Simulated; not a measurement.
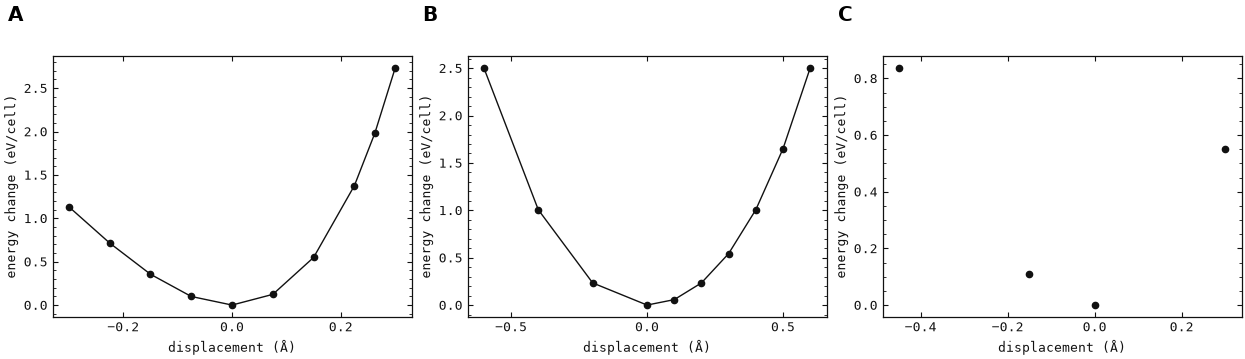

Each panel shows the energy change against displacement for one of these solids: Ge, P6_3/mmc (No. 194), 22.8 Å³/atom, direction [0.70711, 0.70711, 0.0], moved atom 1; MgO₂, R-3m (No. 166), 10.0 Å³/atom, direction [1.0, 0.0, 0.0], moved atom 1; Ta₂O₅, I4/mmm (No. 139), 18.8 Å³/atom, direction [0.0, 0.0, -1.0], moved atom 1.

Computed with an electronic-structure code: one atom of a crystal moved along a line, all else fixed, by plane-wave density functional theory with PAW datasets, free energies less that of the undisturbed cell, pressure positive in compression; scalar-relativistic. Level: PBEsol, no spin polarisation.

### Which panel belongs to which solid?

A is Ta₂O₅ (energy change from 0.00 eV/cell to 2.73 eV/cell); B is MgO₂ (energy change from 0.00 eV/cell to 2.50 eV/cell); C is Ge (energy change from 0.0000 eV/cell to 0.8367 eV/cell).

For Ta₂O₅, limits of the calculation: atoms far too close at some points of the scan.

Cost: 21 of the runs behind this (PBEsol single point; inputs of 4 to 12 atoms) needed 3.8 s to 1.9 min of wall time each (median 7.2 s), on 1 to 2 threads of various AMD EPYC, Arm Neoverse and Intel Xeon processors. The hosts were shared with other jobs. The program was a development build.
